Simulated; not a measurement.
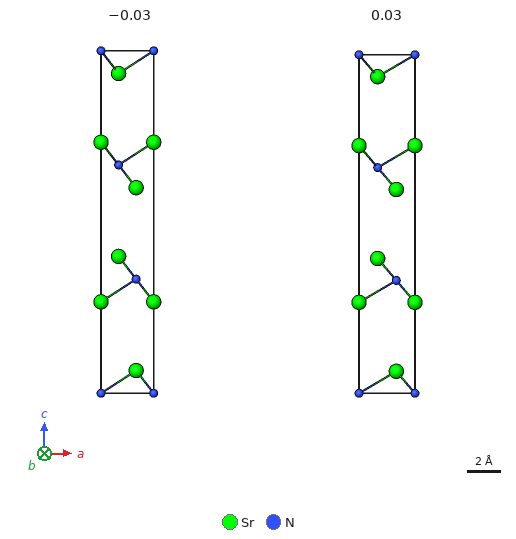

Solid Sr₂N (set up in R-3m), under biaxial strain in the a–b plane (c and atoms relaxed), with energies (extrapolated to zero smearing) counted from the relaxed crystal, which is the row at zero. The picture shows the first and the last member. Style: ball-and-stick. Shown: the cell of the calculation, along the b axis.

Computed with an electronic-structure code: DFT PBE, scalar-relativistic, plane waves, PAW. Set-up: plane-wave cutoff 420 eV; k-point mesh 12 × 12 × 2; occupations gaussian; smearing width 0.1 eV; no spin polarisation; force threshold 0.008 eV/Å.

| strain | energy (meV/atom) | a (Å) | c (Å) |
| --- | --- | --- | --- |
| −0.03 | 16.38 | 3.735 | 21.035 |
| −0.02 | ? | ? | ? |
| −0.01 | 1.78 | 3.812 | 20.966 |
| 0.0 | 0.00 | 3.850 | 20.920 |
| 0.01 | 1.67 | 3.889 | 20.878 |
| 0.02 | 6.59 | 3.927 | 20.838 |
| 0.03 | 14.62 | 3.966 | 20.793 |

### One row is withheld. What does the calculation give there?

A parabola through three neighbouring rows (−0.03, −0.01, 0.0) gives, with Lagrange weights, (0.3333)(16.38) + (1.0000)(1.78) + (−0.3333)(0.00) = 7.24 meV/atom. The calculation gives 7.17 meV/atom (a = 3.773 Å, c = 20.999 Å). The estimate is 0.07 meV/atom too high. From the first member to the last: N–Sr 2.568 → 2.656 Å, Sr–Sr 3.526 → 3.535 Å.

The whole series:

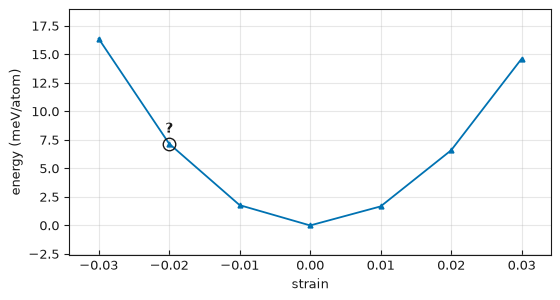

Wall-clock times with 9 atoms in the input, where recorded: PBE single point, 29 s; PBE cell relaxation (6 runs), 76 s to 2 min each. They ran on one thread (processor not recorded). Launch command of the longest: `dft run input.yaml --threads 1 --pin off --max-ram 1331MiB --backend cpu --events-out ev --progress --plain --runs-dir out`. Each time covers all that its run computed. The program was a development build.
